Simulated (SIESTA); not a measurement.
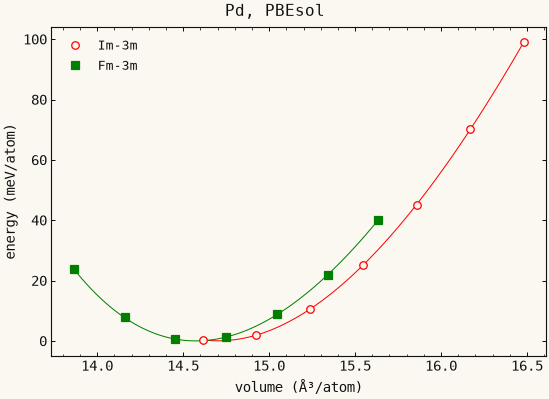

Computed with SIESTA 5.4.2: DFT in numerical atomic orbitals with pseudopotentials, no spin polarisation; energies at scaled volumes of the given cell, shape and fractions fixed, counted from the fit's minimum, third-order Birch-Murnaghan fit. Level: PBEsol.

```
       setting                                                                     value
        k mesh                                                                  12×12×12
   occupations                                                               Fermi–Dirac
smearing width                                                                   0.05 eV
    potentials  PseudoDojo 0.4 standard, converted to PSML, two zetas on semicore shells
```

Caption: Energy against volume, with one curve for each structure, for Pd. Each energy curve has its own zero, so the curves don't rank the structures.

The fitted equilibrium volumes, smallest first, are Fm-3m 14.573, Im-3m 14.704 Å³/atom. The fitted bulk moduli, smallest first, are Im-3m 186.8, Fm-3m 196.6 GPa.

Note: mulliken charges mean little with such far-reaching orbitals.

Of two timed runs behind this (PBEsol equation of state), the shorter needed 3.6 min of wall time and the longer 3.9 min, on one thread of Arm Neoverse V2. The hosts were shared with other jobs.
